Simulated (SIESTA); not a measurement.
## CdS: 7 runs along one coordinate

System: CdS (Fm-3m, 2 atoms in the cell).
Method: Kohn-Sham DFT of a periodic cell, PBEsol, PseudoDojo 0.4 standard, converted to PSML, no spin polarisation (SIESTA 5.4.2).

The 7 runs differ only in the geometry, by an even scaling of the cell at fixed fractional positions. The structure derives from a Materials Project entry.

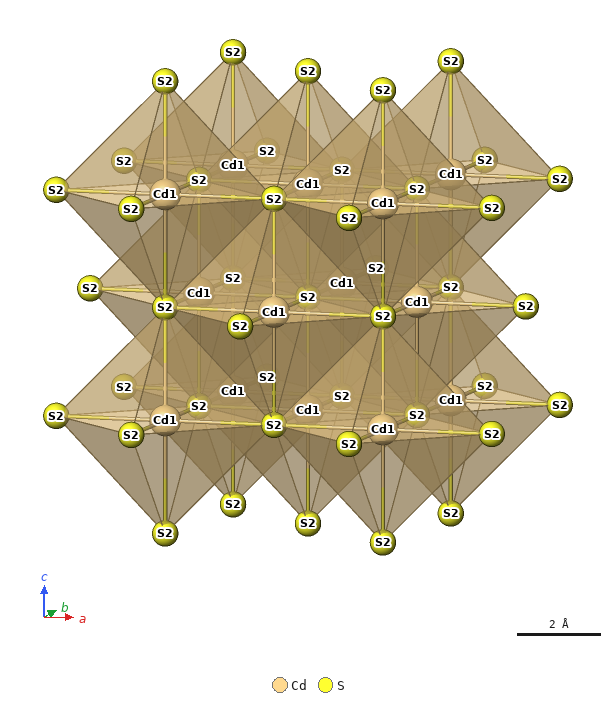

Figure 1. The structure of run 4 (polyhedral view of the cell 4 times as large as that of the calculation, set on its symmetry axes, seen slightly off an axis; polyhedra are completed across the faces of the cell; atoms are numbered from 1 in the order of the input). An atom can appear more than once, as a periodic image.

### Input of run 4
```
SystemName                      CdS
SystemLabel                     CdS
NumberOfSpecies                 2
NumberOfAtoms                   2
%block ChemicalSpeciesLabel
  1  48 Cd
  2  16 S
%endblock ChemicalSpeciesLabel

LatticeConstant                 1.0 Ang
%block LatticeVectors
     0.0000000000     2.7532440000     2.7532440000
     2.7532440000     0.0000000000     2.7532440000
     2.7532440000     2.7532440000     0.0000000000
%endblock LatticeVectors
AtomicCoordinatesFormat         Fractional
%block AtomicCoordinatesAndAtomicSpecies
     0.0000000000     0.0000000000     0.0000000000  1  Cd
     0.5000000000     0.5000000000     0.5000000000  2  S
%endblock AtomicCoordinatesAndAtomicSpecies

%block kgrid.MonkhorstPack
    8   0   0  0.0
    0   8   0  0.0
    0   0   8  0.0
%endblock kgrid.MonkhorstPack
XC.Functional                   GGA
XC.Authors                      PBEsol
PAO.BasisSize                   DZP
PAO.EnergyShift                 0.003 Ry
Mesh.Cutoff                     800 Ry
OccupationFunction              FD
ElectronicTemperature           0.05 eV
MaxSCFIterations                120
SCF.MustConverge                false
SCF.Mixer.Method                Pulay
SCF.Mixer.Weight                0.25
SCF.Mixer.History               8
SCF.DM.Tolerance                5.0e-05
SCF.H.Tolerance                 1.0e-03 eV
WriteForces                     true
Charge.Mulliken                 end
%block PAO.Basis
  Cd 5
  n=4 0 2
    2.625 0.000
  n=5 0 2
    7.504 0.000
  n=4 1 2
    2.973 0.000
  n=5 1 1
    7.504
  n=4 2 2
    4.584 0.000
%endblock PAO.Basis
```

Command:
```bash
siesta < CdS.fdf > CdS.out 2>&1
```

Run 6 differs from it as follows:
```diff
-     0.0000000000     2.7532440000     2.7532440000
-     2.7532440000     0.0000000000     2.7532440000
-     2.7532440000     2.7532440000     0.0000000000
+     0.0000000000     2.7894750496     2.7894750496
+     2.7894750496     0.0000000000     2.7894750496
+     2.7894750496     2.7894750496     0.0000000000
```

### Results, with one run withheld

```tsv
run	volume per atom (Å³)	free energy per atom, from the lowest run given (meV)	pressure (GPa)	gap on the mesh (eV)
1	19.618	0.00	0.66	0.00
2	20.036	0.66	−1.16	0.00
3	20.453	5.86	−2.75	0.16
4	20.871	14.90	−4.11	0.17
5	21.288	27.32	−5.40	0.17
6	21.705	?	?	?
7	22.123	61.06	−7.46	0.16
```

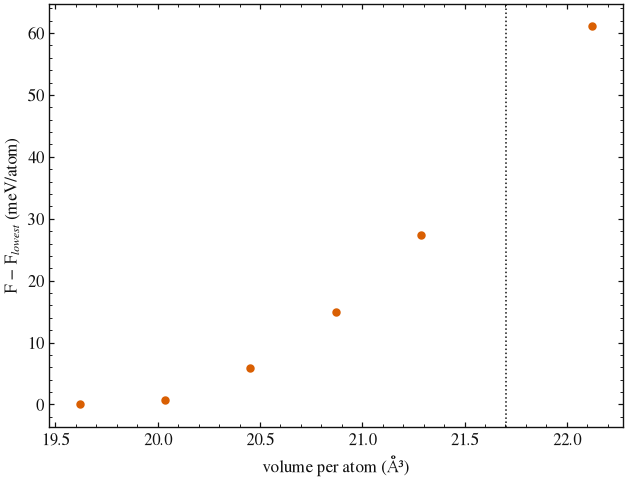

Figure 2. Free energy per atom of the runs given; the dotted line marks run 6.

Estimate the energy of run 6 from the others.

A cubic polynomial in V^(−2/3) (the Birch–Murnaghan form), fitted to the 6 runs given, misses them by at most 0.04 meV per atom. With x = V^(−2/3) − 0.13262 Å⁻², it reads F = 10.861 − 5293.5 x + 6.1843e+05 x² + 2.1631e+06 x³ (meV per atom). At run 6 it gives 42.84 meV per atom, and the run itself gives 42.85. The slope of the fit gives a pressure −dF/dV of −6.49 GPa there, and the run prints −6.49 GPa. The fit has its minimum at 19.762 Å³ per atom, where V d²F/dV² gives 87.1 GPa: the bulk modulus at this level, since symmetry fixes the shape and the positions. The gap on the mesh lies between 0.00 eV (run 1) and 0.17 eV (run 5); run 6 has 0.17 eV. These are gaps of this functional on this mesh, which can miss the band edges; they aren't the measured gap.

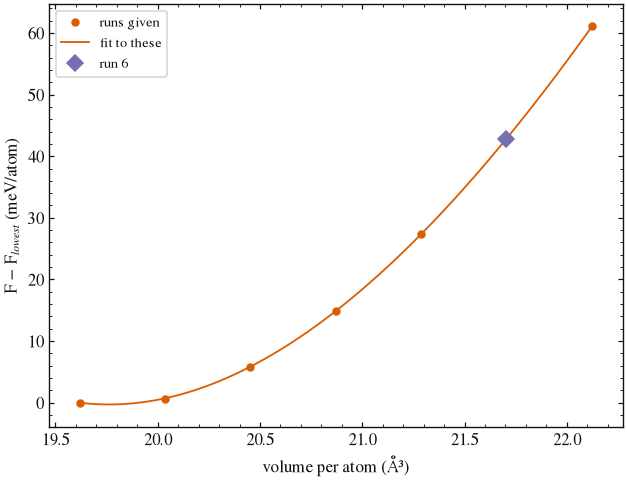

Figure 3. The fit and the withheld run.

### Some lines of the output (run 6)
```
[...]
outcell: Cell volume (Ang**3)        :     43.4108
stepf: Fermi-Dirac step function
siesta: Etot    =     -5066.032969
siesta: FreeEng =     -5066.032969
        iscf     Eharris(eV)        E_KS(eV)     FreeEng(eV)     dDmax    Ef(eV) dHmax(eV)
siesta: E_KS(eV) =            -5067.8205
siesta: E_KS - E_eggbox =     -5067.8205
siesta: Etot    =     -5067.820491
siesta: FreeEng =     -5067.822248
siesta:         Fermi =      -4.741777
siesta: Cell volume =         43.410765 Ang**3
    Orbital volume contribution        =           1.465701 eV
```

Notes: Points of doubt noted for this run: mulliken charges mean little with such far-reaching orbitals. With a small basis of atomic orbitals these values can differ much from converged plane-wave results.

Run times: 7 timed runs behind this (PBEsol single point; inputs of 2 atoms) took 24 to 29 s of wall time each (median 26 s), on one thread of Arm Neoverse V1. Launch command of the longest: `siesta CdS.fdf > CdS.out 2>&1`. The hosts were shared, so the times are rough.
